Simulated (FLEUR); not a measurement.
System: TiNb (space group Cmmm).

Computed with FLEUR MaX-R8.1 (later development tree): all-electron LAPW DFT, no spin polarisation; energies at scaled volumes of the given cell, shape and fractions fixed, counted from the fit's minimum, third-order Birch-Murnaghan fit. All runs: no spin polarisation.

```tsv
setting	value
k mesh	10×10×6
occupations	Fermi–Dirac
smearing width	0.05 eV
potentials	all electron
```

What does the calculation give for the energy against volume, with one curve for each functional? The cases: SCAN; PBEsol.

The fitted equilibrium volumes, smallest first, are PBEsol 16.924, SCAN 17.327 Å³/atom. The fitted bulk moduli, smallest first, are SCAN 142.0, PBEsol 145.3 GPa.

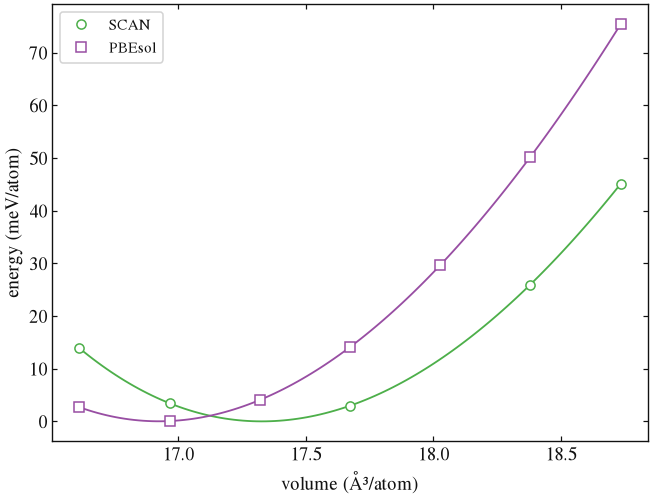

Caveats: the atomic fractions, and in a volume scan the shape, are frozen while scaling, which makes layered, chain and framework solids too stiff.
